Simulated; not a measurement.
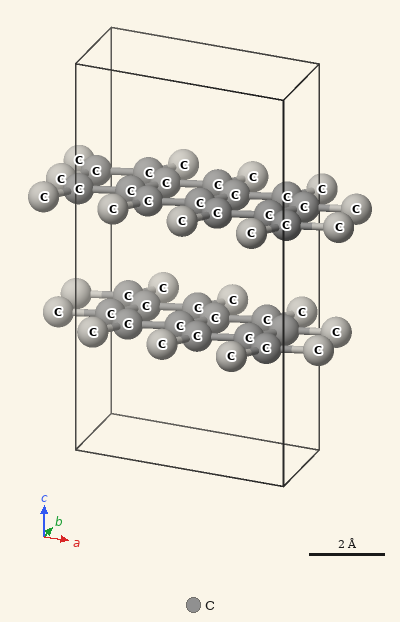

The input geometry (ball-and-stick view of the 3 × 2 repeat of the cell, with the vacuum cut short, seen slightly off an axis; neighbours outside the cell are drawn fainter). An atom can appear more than once, as a periodic image.

C: single-point calculation

C (slab, 4 atoms in the cell), computed with DFT PBE+D3(BJ), scalar-relativistic, plane waves, PAW, PAW set soft_1, no spin polarisation.

The structure derives from an entry of the Crystallography Open Database.

**Input**
```yaml
crystal:
  lattice:
    - [2.4656524409, 0.0, 0.0]
    - [-1.2328262205, 2.1353176508, 0.0]
    - [0.0, 0.0, 17.5000663883]
  atoms:
    - { symbol: C, position: [0.6666666667, 0.3333333333, 0.2571437784] }
    - { symbol: C, position: [0.3333333333, 0.6666666667, 0.2571418816] }
    - { symbol: C, position: [0.6666666667, 0.5, 0.4605734749] }
    - { symbol: C, position: [1.0, 0.1666666667, 0.4605715781] }
basis:
  ecutwfc: 420
kpoints:
  mp_grid: { grid: [15, 15, 1] }
hamiltonian:
  xc: pbe
  pseudopotentials: { kind: paw, paw: { folder: soft_1 } }
  dispersion: d3bj
scf:
  occupations: { method: gaussian, width: 0.1 }
output:
  forces: true
  eigenvalues: true
  write_density: true
  write_potential: true
  elf: true
  volumetric_format: npy
efield:
  axis: 3
  dipole_correction: true
  ramp_width: 0.04
```

Run on 1 thread of Arm Neoverse N1, 24 GiB of memory available, shared host.

Launched with:
```bash
dft run input.yaml --threads 1 --pin off --max-ram 3072MiB --backend cpu --events-out ev --progress --plain --runs-dir out
```

**Log**
```
Engine: dft, aarch64-unknown-linux-gnu
Pseudopotentials: kind: paw
Pseudopotential: C, paw, valence charge 4, recommended cutoff 420 eV (normal), [file]
Functional definition: PBE
  parameter kappa = 0.804
  parameter beta = 0.06672455060314922
  exchange = pbe_x(kappa = kappa, mu = beta*pi^2/3)
  correlation = pbe_c(beta = beta)
Crystal: 4 atoms, lattice volume = 92.137 Å³
Basis set: ecut = 420 eV, 1745 PW (Γ), exchange–correlation on 36×36×240 points (8 copies of the dense FFT grid, shifted against one another)
Bands: 12, of which v1, the nominal top of the filled ones, is band 8 counted from 1 (7 counted from 0)
Symmetry: 1 space group operations
k-points: 113 of 225 (time reversal used)
Non-local potential: C, projectors of the file, l = 0: 2, l = 1: 2, l = 2: 1
PAW form: soft (Blöchl's): semilocal exchange-correlation on the pseudo side does not see the compensation charge
PAW one-centre angular grid: C, 110 points (default); XC on 64 Gauss nodes
Initial density: superposition of atomic densities (neutral atoms: chi_scale 0, normalization atom)
Initial wavefunctions: pseudopotential atomic-orbital guess
Functional: x = pbe(κ = 0.804, μ = 0.2195149727645171), c = pbe(β = 0.06672455060314922)
SCF iter   1: F=—  HF=-1006.467528 eV  |F-HF|=—  |Δ(HF+E_count)|=         —  Δρ=7.90e-2  dr2=5.18e0  ethr=3.10e-3  p=0.000 e·Å  D=3.58e-7 V/Å  ΔV_dip=-0.00 eV  dr2_dipole=2.24e-9  V_vac-E_F(+/−)=8.26/8.26 eV  ⟨swp⟩=6.4  Hψ=9361  notcnv=0
efield: sawtooth ramp at fractional position 0.8389 (placed from the atoms, in the widest stretch of the axis that holds none; the zero of the levels goes with the place), width 0.0400; the density the first Hamiltonian is built on has a dipole p = 0.000 e·Å; the dipole correction subtracts the counter field D = 3.58e-7 V/Å, which shifts the + side's vacuum level by -0.00 eV against the − side's; the planar-averaged density in the ramp window peaks in size at 1.1e-6 e/Å³
preconditioner: auto → LDOS  [insulator: Δε(μ)=0.115 eV  Ē_g=16.290 eV  σ=0.100 eV  W_gap=0.58  n_scr=10 (ndim 8)  ℏωp=15.5 eV  f_vac=0.563  D(μ)=0.15/eV (n_scr^D=2)  ε∞_Penn≈1.9  β→1.0]
SCF iter   2: F=—  HF=-1004.622500 eV  |F-HF|=—  |Δ(HF+E_count)|=    1.85e0  Δρ=2.91e-2  dr2=8.93e-1  ethr=3.10e-3  p=0.001 e·Å  D=1.53e-3 V/Å  ΔV_dip=-0.03 eV  dr2_dipole=8.13e-6  V_vac-E_F(+/−)=2.52/2.55 eV  ⟨swp⟩=4.1  Hψ=4844  notcnv=0  defer=1
SCF iter   3: F=—  HF=-1004.224451 eV  |F-HF|=—  |Δ(HF+E_count)|=   3.98e-1  Δρ=3.94e-3  dr2=2.55e-2  ethr=3.10e-3  p=-0.001 e·Å  D=-1.50e-3 V/Å  ΔV_dip=0.03 eV  dr2_dipole=1.15e-5  V_vac-E_F(+/−)=4.56/4.53 eV  ⟨swp⟩=3.1  Hψ=3780  notcnv=0
SCF iter   4: F=—  HF=-1004.219247 eV  |F-HF|=—  |Δ(HF+E_count)|=   5.20e-3  Δρ=2.31e-3  dr2=9.73e-3  ethr=1.59e-4  p=0.001 e·Å  D=1.01e-3 V/Å  ΔV_dip=-0.02 eV  dr2_dipole=1.13e-5  V_vac-E_F(+/−)=4.19/4.21 eV  ⟨swp⟩=2.9  Hψ=3226  notcnv=0
SCF iter   5: F=—  HF=-1004.216826 eV  |F-HF|=—  |Δ(HF+E_count)|=   2.42e-3  Δρ=8.56e-4  dr2=1.07e-3  ethr=6.08e-5  p=0.000 e·Å  D=1.51e-4 V/Å  ΔV_dip=-0.00 eV  dr2_dipole=8.96e-8  V_vac-E_F(+/−)=4.24/4.24 eV  ⟨swp⟩=2.1  Hψ=1855  notcnv=0
SCF iter   6: F=—  HF=-1004.216576 eV  |F-HF|=—  |Δ(HF+E_count)|=   2.50e-4  Δρ=9.75e-5  dr2=2.83e-5  ethr=6.67e-6  p=0.000 e·Å  D=2.14e-4 V/Å  ΔV_dip=-0.00 eV  dr2_dipole=5.43e-7  V_vac-E_F(+/−)=4.25/4.26 eV  ⟨swp⟩=2.4  Hψ=2060  notcnv=0
SCF iter   7: F=—  HF=-1004.216584 eV  |F-HF|=—  |Δ(HF+E_count)|=   8.77e-6  Δρ=2.36e-5  dr2=3.92e-7  ethr=1.77e-7  p=-0.000 e·Å  D=-2.66e-5 V/Å  ΔV_dip=0.00 eV  dr2_dipole=9.54e-9  V_vac-E_F(+/−)=4.26/4.26 eV  ⟨swp⟩=2.2  Hψ=2035  notcnv=0
SCF iter   8: F=—  HF=-1004.216585 eV  |F-HF|=—  |Δ(HF+E_count)|=   1.62e-7  Δρ=7.26e-6  dr2=1.14e-7  ethr=6.25e-10  p=0.000 e·Å  D=5.12e-5 V/Å  ΔV_dip=-0.00 eV  dr2_dipole=2.61e-8  V_vac-E_F(+/−)=4.26/4.26 eV  ⟨swp⟩=14.5  Hψ=13459  notcnv=0
SCF iter   9: F=-1004.216585 eV  HF=-1004.216585 eV  |F-HF|=2.67e-8  |Δ(HF+E_count)|=   5.76e-9  Δρ=4.73e-6  dr2=3.15e-8  ethr=6.25e-10  p=-0.000 e·Å  D=-9.53e-6 V/Å  ΔV_dip=0.00 eV  dr2_dipole=9.42e-10  V_vac-E_F(+/−)=4.26/4.26 eV  ⟨swp⟩=10.7  Hψ=9758  notcnv=0
SCF 1 converged in 9 iterations: F = -1004.216585 eV  dr2 = 3.15e-8
  greatest PAW one-centre occupation: 0.673 electrons in one spin orbital (limit 2), on the C atom at site 0 (counted from 0), in its partial waves of l = 0
```

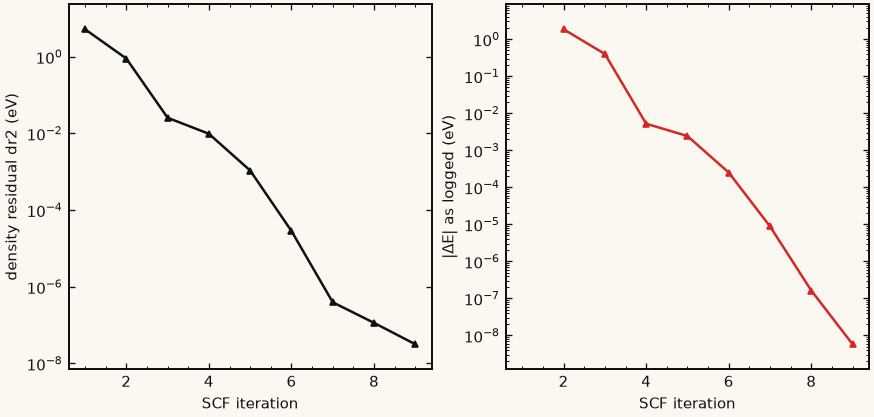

Convergence of the self-consistent field: density residual dr2 and size of the energy change against the SCF iteration. The residual falls at every step.

```
WARN: The output density's exchange-correlation potential varies sharply where the density is thin. Do not read a vacuum level from v_tot or v_xc, or from such a field of the output density. On a cell that repeats whose density bears no net charge and no dipole along the vacuum's axis use v_es (v_loc + v_h of the components); under efield.dipole_correction with no amplitude use v_es + v_field, which holds any external_charges[].barrier, or the levels of the report's work_function block, which leave it out; under a non-zero efield.amplitude the vacuum is tilted and has no level; on a cell that repeats and bears such a dipole with no correction it is tilted too, and efield.dipole_correction with no amplitude gives each side of its ramp a level where efield: is served; in a cell that repeats whose density bears a net charge (total_charge, or a fill off its count) it is curved and has none; of a slab under crystal.periodic whose density bears no net charge use v_es, which has a level on each side, short of where the two are joined; of another it falls or rises all the way out and has none; of a slab beside external_charges read slab_vacuum_level instead, which it has where they leave it neutral. The grid or the basis barely resolves most such structure, and the values can differ between equally converged runs; as a rule a tighter scf.convergence.dr2_threshold does not remove it. Where the density itself ripples (under the LDA too) a higher basis.ecutwfc lessens it. The files hold the spikes' plane waves up to the density's cutoff. Files: v_tot_of_output_density and the like, and their columns of v_z.tsv (output.write_potential); v_xc_of_output_density and the like, and their columns of v_comp_z.tsv (output.write_potential_components). Measured: with its Gaussian average of σ = 0.25 Å subtracted twice, the exchange-correlation potential is over 0.1 eV at 3 of the grid points where the equally averaged density (valence and model cores) is under 1e-3 e/Å³, and 0.140 eV at the most among them, at an averaged density of 2.5e-7 e/Å³. The input density's (outcome.potential() and, of a run that writes arrays, v_tot and v_xc) is over 0.1 eV, so measured, at 4 points of its own thin density, 0.191 eV at the most. See output.write_potential in the manual, Limitations
SCF converged after 9 iterations
Free energy (F): -1004.216585 eV
Harris-Foulkes:  -1004.216585 eV  (|F-HF|=2.67e-8)
Internal energy: -1004.216033 eV  (E = F + TS)
E sigma→0 (E₀):  -1004.216309 eV
Entropy (-TS):   -0.000551 eV (-0.138 meV/atom)
Fermi energy:    0.062939 eV
Dipole field:    D = 0.000051 V/Å  (p = 0.000026 e·Å, saw-weighted, corrected)
Work function:   Φ+ = 4.2630 eV   Φ− = 4.2639 eV
Levels:          The Fermi level and band energies are counted from a zero that moves with the ramp; work functions are not
--- Per-component energies (eV) ---
  E_band       = -145.274583
  E_kinetic    = 353.915034
  E_local      = -5838.309410  (includes V_loc(G=0)·N_el)
  E_nonlocal   = 93.736673
  E_hartree    = 2753.972636
  E_xc         = -187.765922
  E_vxc        = -231.207236  (∫ρ·V_xc dr)
  E_paw        = -400.387663  (= ΣΔE_a)
  E_vpaw       = -31.357563  (= ΣTr[D̂ρ^β])
  E_aug_tail   = 0.000065  (compensation charges beyond the density's cutoff)
  E_efield     = 0.000000  (sawtooth field / dipole correction)
  E_vefield    = 0.000000  (∫n·V_field dr)
  E_ewald      = 2221.082985
  E_disp       = -0.460431  (pairwise vdW)
  E_smearing   = -0.000551  (= −TS)
  E_closure    = -0.000000  (closes the sum)
  Σ components = -1004.216585   (vs F -1004.216585, Δ=0.00e0)
--- Forces (eV/Å), atoms counted from 1 ---
  atom   1  C     -0.00208851     0.00195390     0.01942623
  atom   2  C     -0.00208866     0.00054297     0.01292638
  atom   3  C      0.00208273    -0.00196196    -0.02058390
  atom   4  C      0.00209426    -0.00053403    -0.01185788
  max |Σ_I F_I| component: 8.92e-5 eV/Å
--- Band table (eV; the first three rows and the last of 113) ---
  k-point 0: bands = ["-19.5043", "-19.4108", "-7.9074", "-7.1923", "-2.9732", "-2.9701", "-2.9692", "-2.9657", "3.4198", "3.8963", "4.7825", "6.4418"]
  k-point 1: bands = ["-19.3991", "-19.3062", "-7.7803", "-7.0682", "-3.3977", "-3.3918", "-3.1960", "-3.1880", "3.5612", "4.0390", "4.9251", "6.5738"]
  k-point 2: bands = ["-19.0841", "-18.9930", "-7.4010", "-6.6983", "-4.5302", "-4.5168", "-3.7610", "-3.7515", "3.9853", "4.4665", "5.3531", "6.9679"]
  k-point 112: bands = ["-15.1357", "-15.0698", "-12.0283", "-11.9784", "-6.6054", "-6.5919", "-3.0129", "-2.5641", "2.2891", "2.6587", "7.9302", "7.9959"]
```

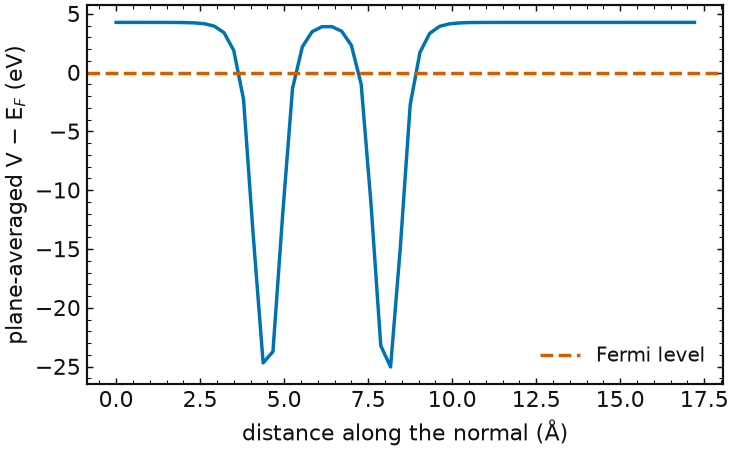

Plane average of the electrostatic potential energy of an electron across the cell, from the Fermi level. The vacuum level lies 4.26 eV above the Fermi level.

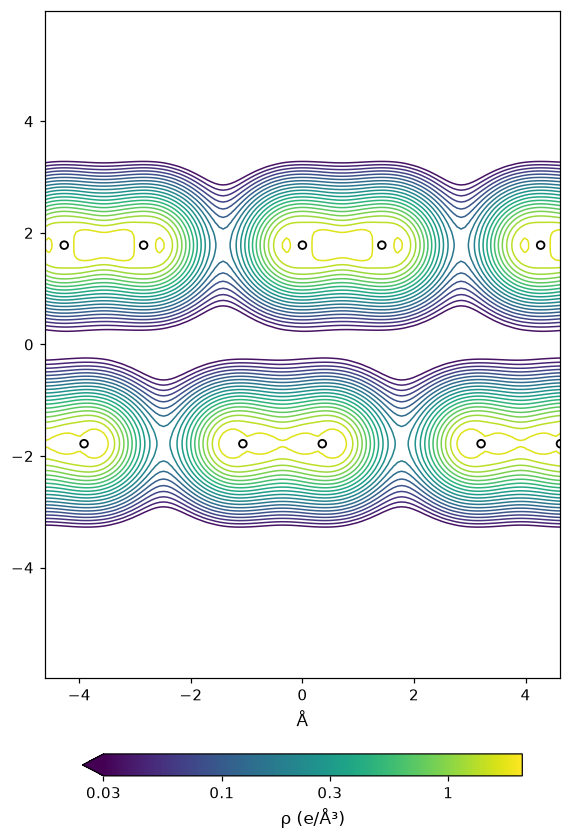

Valence electron density on the (110) plane of the calculation cell, a cut from vacuum to vacuum. Circles mark the nuclei in the plane (C). The section cuts through C sites. C–C (1.42 Å): ρ at the midpoint is about 2 e/Å³, a local maximum along the line. The density dies away to nearly zero in the vacuum. In a PAW calculation such maps are meaningful between the atoms, not at the nuclei.

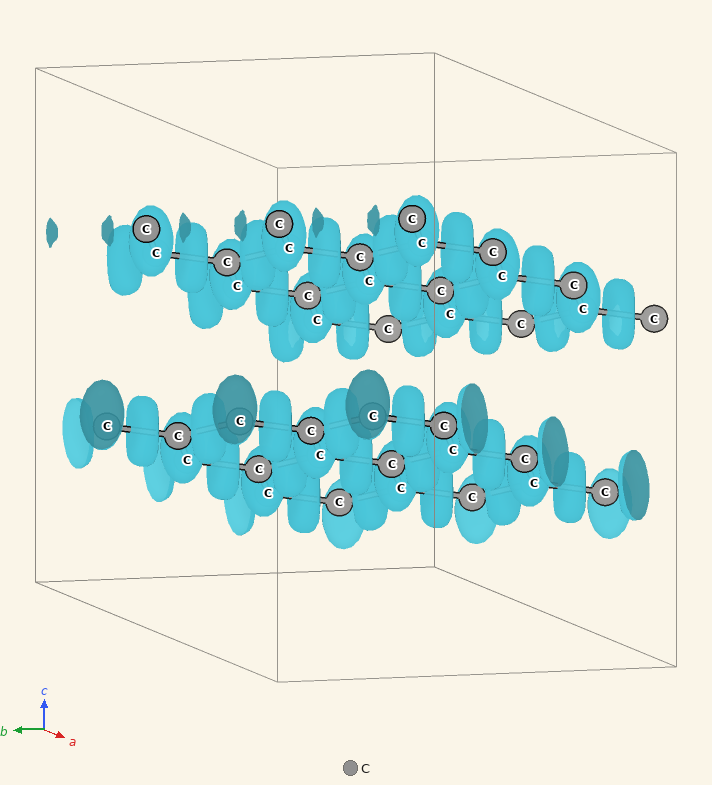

Isosurface of the electron localisation function at 0.8 (cyan), seen at an oblique angle. Core shells and regions of very low density are left out. Sticks mark near contacts. The ELF exceeds this value in six regions between bonded C–C atoms (shared pairs), counted in one cell of 4 atoms.

**Summary**

- outcome: converged
- electrons treated: 16
- free energy: −1004.2166 eV
- vacuum level above the Fermi level, top face: 4.26 eV
- vacuum level above the Fermi level, bottom face: 4.26 eV
- Fermi energy: 0.063 eV
- gap on the k-point mesh: 0.16 eV
- vacuum level above the Fermi level (upper face): 4.26 eV
- largest force (length of the vector): 0.021 eV/Å
- wall time: 41 s
- peak memory: 0.41 GiB

Warnings of the run: the exchange-correlation potential is rough where the density is thin.
